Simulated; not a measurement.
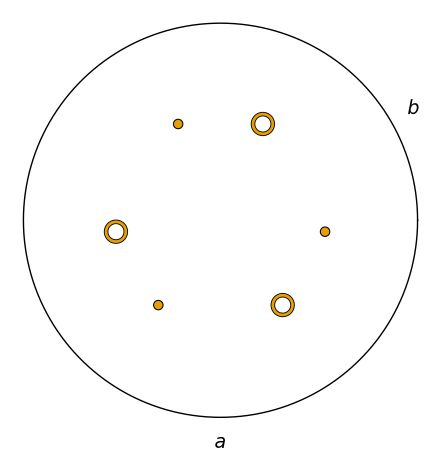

Stereographic projection: filled dots lie in the upper hemisphere, open rings in the lower. The c axis points at the viewer. The poles are all faces of one general form. Computed from the symmetry operations of a computed or model structure of composition BaZnO2.

> Identify the point group and its elements.

32 (D3), order 6, trigonal system: one threefold axis, three twofold axes.

> Which physical properties does it allow?

It is not centrosymmetric; not polar, but piezoelectricity is allowed; it has proper rotations alone, so the crystal is chiral.

Run time: the PBE+D3(BJ) cell relaxation behind this (12 atoms in its input) took 1.8 min of wall time on 2 threads (processor not recorded). The program was a development build.
